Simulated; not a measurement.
Take the following structure.

```cif
data_structure
_symmetry_space_group_name_H-M 'P -3 m 1'
_symmetry_Int_Tables_number 164
_cell_length_a 2.9385
_cell_length_b 2.9385
_cell_length_c 14.2019
_cell_angle_alpha 90.000
_cell_angle_beta 90.000
_cell_angle_gamma 120.000
_cell_volume 106.20
loop_
_atom_site_label
_atom_site_type_symbol
_atom_site_symmetry_multiplicity
_atom_site_Wyckoff_symbol
_atom_site_fract_x
_atom_site_fract_y
_atom_site_fract_z
_atom_site_occupancy
Ti1 Ti 2 d 0.66667 0.33333 0.40933 1
Ti2 Ti 2 d 0.66667 0.33333 0.75440 1
Ti3 Ti 2 d 0.66667 0.33333 0.08187 1
```

### Summarise the structure in words.

The element is titanium. It belongs to space group P-3m1 (No. 164) and has a primitive hexagonal lattice. The cell holds six atoms. Ti is linked to twelve Ti in a distorted anticuboctahedral arrangement at 2.88 to 3.08 Å. The bonds build a three-dimensional framework.

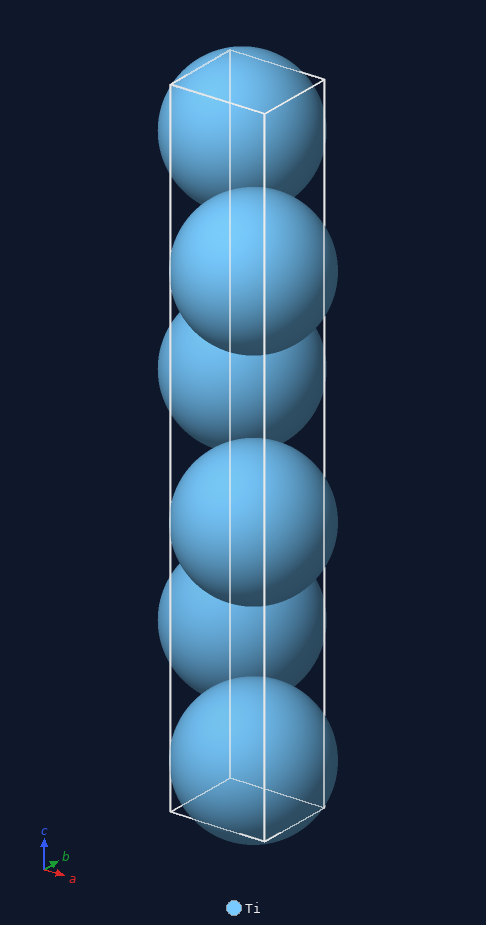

The crystal in a space-filling representation, seen slightly off an axis. The wireframe shows the conventional unit cell.

Its origin is a structure as deposited in the Crystallography Open Database. The crystal was then opened or pressed together across a cut. The program was used for an electronic-structure calculation on it.

Run time: the PBE single point behind this (6 atoms in its input) needed 30 s (wall time) on 2 threads of Intel Xeon 6975P-C (Granite Rapids), with a peak memory of 1 GiB. The command was `dft run input.yaml --threads 2 --pin off --max-ram 5120MiB --backend cpu --events-out ev --progress --plain --runs-dir out`. The host was shared with other jobs. The program was a development build.
